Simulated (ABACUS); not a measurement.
# Energy of HfRu along an even scaling of the cell

System: HfRu (2 atoms in the cell).
Method: Kohn-Sham DFT of a periodic cell, PBE, PseudoDojo NC SR 0.4.1 PBE standard, no spin polarisation (ABACUS 3.10.1).

The 7 runs differ only in the geometry, by an even scaling of the cell at fixed fractional positions. The structure derives from an entry of the Crystallography Open Database.

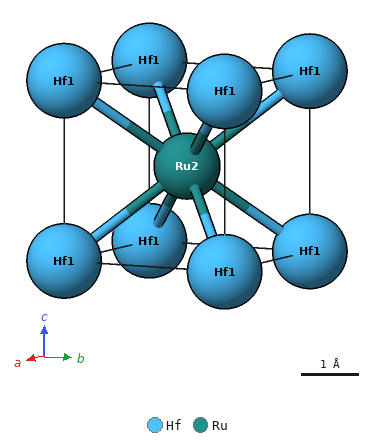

Figure 1. The structure of run 4 (ball-and-stick view of the cell of the calculation, seen at an oblique angle; atoms are numbered from 1 in the order of the input).

## Input of run 4
```
INPUT_PARAMETERS
suffix              HfRu
calculation         scf
basis_type          lcao
pseudo_dir          ./
orbital_dir         ./
symmetry            1
dft_functional      pbe
ecutwfc             100
pseudo_rcut         10
nspin               1
nbands              18
ks_solver           genelpa
smearing_method     fd
smearing_sigma      0.00367493
scf_thr             1e-07
scf_nmax            100
mixing_type         broyden
mixing_beta         0.7
cal_force           1
cal_stress          1
out_mul             1
```

## File STRU of run 4
```
ATOMIC_SPECIES
Hf 178.4900 Hf.upf
Ru 101.0700 Ru.upf

NUMERICAL_ORBITAL
Hf_confined-atom_8au_3s2p2d1f.orb
Ru_confined-atom_7au_3s2p2d1f.orb

LATTICE_CONSTANT
1.8897261246

LATTICE_VECTORS
3.2330000000 0.0000000000 0.0000000000
0.0000000000 3.2330000000 0.0000000000
0.0000000000 0.0000000000 3.2330000000

ATOMIC_POSITIONS
Direct

Hf
0.0
1
0.0000000000 0.0000000000 0.0000000000 1 1 1

Ru
0.0
1
0.5000000000 0.5000000000 0.5000000000 1 1 1
```

## File KPT of run 4
```
K_POINTS
0
Gamma
8 8 8 0 0 0
```

Command:
```bash
OMP_NUM_THREADS=1 mpirun -np 4 abacus > log
```

Run 6 differs from it as follows:
```diff
-3.2330000000 0.0000000000 0.0000000000
-0.0000000000 3.2330000000 0.0000000000
-0.0000000000 0.0000000000 3.2330000000
+3.2755443526 0.0000000000 0.0000000000
+0.0000000000 3.2755443526 0.0000000000
+0.0000000000 0.0000000000 3.2755443526
```

## Results, with one run withheld

```tsv
run	volume per atom (Å³)	free energy per atom, from the lowest run given (meV)	pressure (GPa)
1	15.882	68.49	18.06
2	16.220	36.08	12.75
3	16.558	14.39	7.82
4	16.896	2.74	3.34
5	17.234	0.00	−0.64
6	17.572	?	?
7	17.910	17.78	−7.59
```

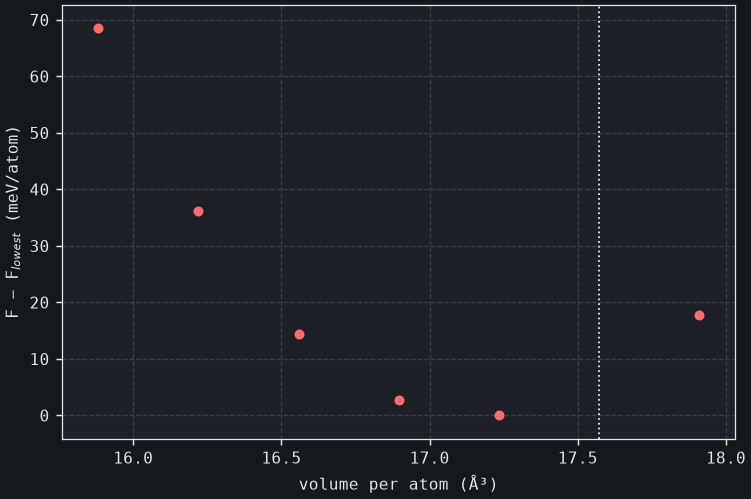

Figure 2. Free energy per atom of the runs given; the dotted line marks run 6.

Fit the runs given and predict run 6.

A cubic polynomial in V^(−2/3) (the Birch–Murnaghan form), fitted to the 6 runs given, misses them by at most 0.07 meV per atom. With x = V^(−2/3) − 0.15268 Å⁻², it reads F = 6.2713 + 5208.6 x + 1.0576e+06 x² + 4.966e+05 x³ (meV per atom). At run 6 it gives 5.24 meV per atom, and the run itself gives 5.19. The slope of the fit gives a pressure −dF/dV of −4.28 GPa there, and the run prints −4.26 GPa. The fit has its minimum at 17.177 Å³ per atom, where V d²F/dV² gives 197 GPa: the bulk modulus at this level, since symmetry fixes the shape and the positions.

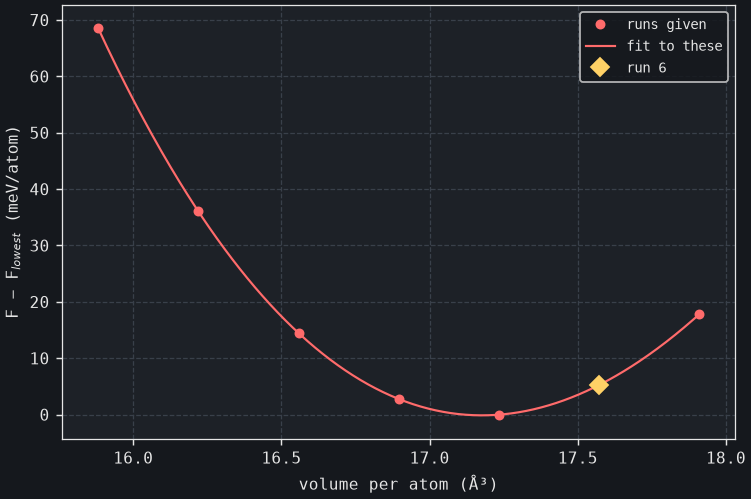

Figure 3. The fit and the withheld run.

## Some lines of the output (run 6)
```
[...]
 E_Fermi        1.3824874811         18.8097071572
 E_Fermi        1.3595342162         18.4974119666
 E_Fermi        1.3640003847         18.5581773061
 E_Fermi        1.3630007156         18.5445761102
 E_Fermi        1.3631266715         18.5462898277
 E_Fermi        1.3631032195         18.5459707480
 E_Fermi        1.3631071465         18.5460241773
 E_Fermi        1.3631070121         18.5460223486
 E_KS(sigma->0) -315.0954696672      -4287.0938014605
 E_Fermi        1.3631069668         18.5460217314
 final etot is -4287.0967043 eV
 EFERMI = 18.546021731 eV
 TOTAL-PRESSURE: -42.633281 KBAR
 !FINAL_ETOT_IS -4287.0967042797401518 eV
```

Notes: Points of doubt noted for this run: home made orbitals. Spin–orbit coupling is left out, which matters for Hf.

Wall-clock times with 2 atoms in the input: PBE single point, 6.6 s; PBE equation of state (6 runs), 6.4 to 7.5 s each. They ran on 4 MPI ranks of Intel Xeon Platinum 8581C (Emerald Rapids). Each time covers all that its run computed. The hosts were shared with other jobs.
